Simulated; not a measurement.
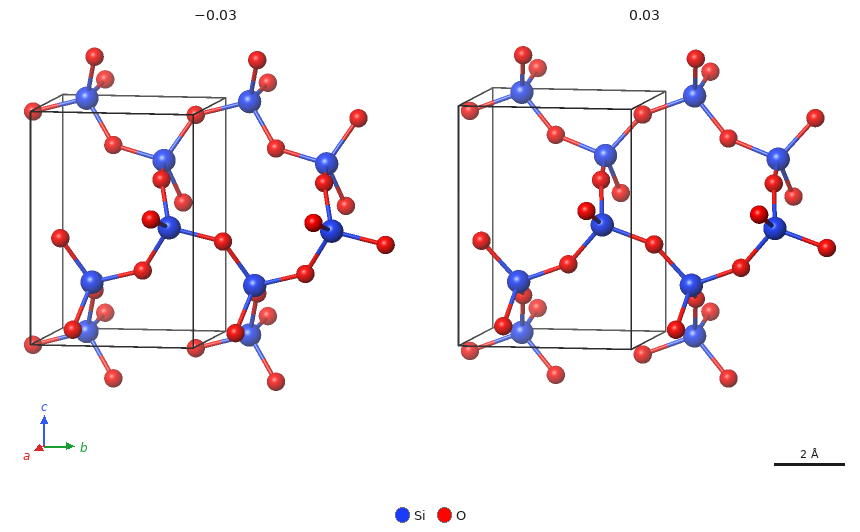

Solid SiO$_{2}$ (set up in P4_32_12), under biaxial strain in the a–b plane (c and atoms relaxed), with energies (extrapolated to zero smearing) counted from the relaxed crystal, which is the row at zero. The picture shows the first and the last member. A ball-and-stick model of the cell of the calculation, repeated 1 × 2 × 1 with one cell outlined, seen slightly off an axis.

Computed with an electronic-structure code: DFT LDA, scalar-relativistic, plane waves, PAW. Set-up: plane-wave cutoff 420 eV; k-point mesh 6 × 6 × 4; occupations gaussian; smearing width 0.02 eV; no spin polarisation; force threshold 0.008 eV/Å.

| strain | energy (meV/atom) | a (Å) | c (Å) | band gap (eV) |
| --- | --- | --- | --- | --- |
| −0.03 | 3.74 | 4.800 | 6.790 | 5.69 |
| −0.015 | ? | ? | ? | ? |
| 0.0 | 0.00 | 4.948 | 6.878 | 5.55 |
| 0.015 | 0.98 | 5.023 | 6.926 | 5.47 |
| 0.03 | 3.67 | 5.097 | 6.985 | 5.40 |

Q: Estimate the missing row from the others, and compare with the calculation.

A: A parabola through three neighbouring rows (−0.03, 0.0, 0.015) gives, with Lagrange weights, (0.3333)(3.74) + (1.0000)(0.00) + (−0.3333)(0.98) = 0.92 meV/atom. The calculation gives 0.85 meV/atom (a = 4.874 Å, c = 6.827 Å). The estimate is 0.07 meV/atom too high. For the gap a parabola through the rows −0.03, 0.0, 0.015 gives 5.62 eV, and the calculation 5.62 eV (semilocal gaps, lower than measured ones as a rule).

The whole series:

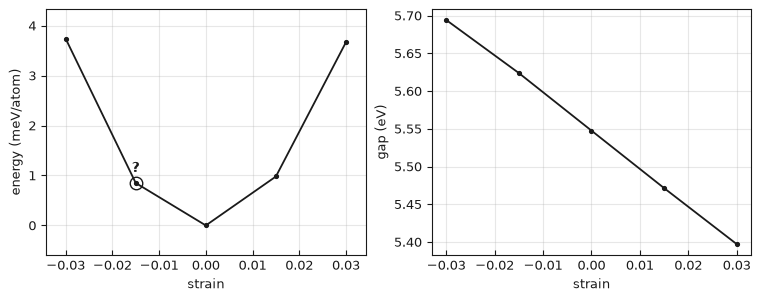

Wall time of the runs with 12 atoms in the input, where recorded: LDA single point, 6.1 s; LDA cell relaxation (4 runs), 74 s to 1.9 min each. They ran on 2 threads of Intel Xeon 6975P-C (Granite Rapids). Launch command: `dft run input.yaml --threads 2 --pin off --max-ram 5120MiB --backend cpu --events-out ev --progress --plain --runs-dir out`. Each time covers all that its run computed. The hosts were shared with other jobs. The program was a development build.
